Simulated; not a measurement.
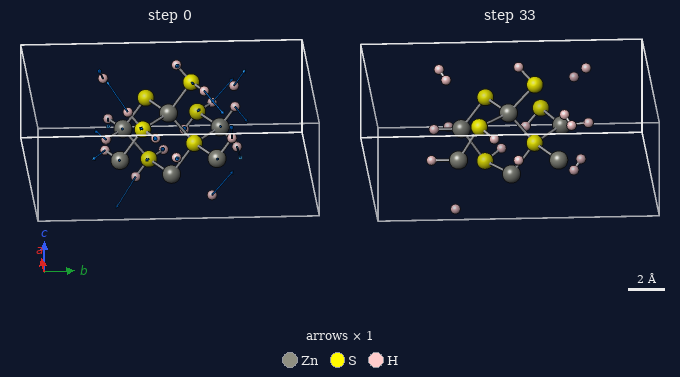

The structure of a wire of composition Zn$_{3}$H$_{8}$S$_{3}$ before (left) and after (right) a relaxation, at one scale. The blue arrows give the displacements (the part carried along by the change of the cell is left out), at their true length.

Style: ball-and-stick. Shown: the cell of the calculation, with the vacuum cut short (origin shifted), from a free direction.

Case: wire along [0 0 1], 12 atoms a period, capped with H.

These are results of an electronic-structure code, DFT PBE, scalar-relativistic, plane waves, PAW, not measurements. Settings: plane-wave cutoff 420 eV; k-point mesh 1 × 1 × 6; occupations gaussian; smearing width 0.05 eV; no spin polarisation; cell relaxed at fixed a, b, alpha, beta, gamma; force threshold 0.02 eV/Å; at most 45 steps.

Question: What changed between the two?

Answer: Over 32 accepted moves (33 points after the start) the energy falls by 11.390 eV per cell of the calculation. Largest force component: 1.7 eV/Å at the start, 0.0066 eV/Å at the end. At 1 point the geometry stayed and the basis and grid were re-selected for the new cell (energy shift of 1.8 meV per cell of the calculation at most each time). The largest moves relative to the centre of the atoms, 2.16 Å, are those of H atoms. By element the largest moves are H 2.16 Å, S 0.27 Å, Zn 0.16 Å. Along the periodic axis the drawn cell goes c 5.443 → 5.476 Å (+0.6 %). Among the contacts that change: H–H 3.087 → 0.752 Å, H–S 1.350 → 3.289 Å, H–Zn 1.550 → 3.265 Å, S–Zn 2.357 → 2.384 Å. New near contacts form, among them: H–H (3.09 → 0.75 Å). Near contacts open, among them: H–S (1.35 → 3.29 Å), H–Zn (1.55 → 3.26 Å). Bond angles that change, for instance: S–Zn–H 109.5° → 125.1°, S–Zn–H 109.5° → 123.5°, Zn–S–H 109.5° → 96.7°. The run took 17 min on 4 threads of Arm Neoverse V1 (shared host), peak memory 2.5 GiB.
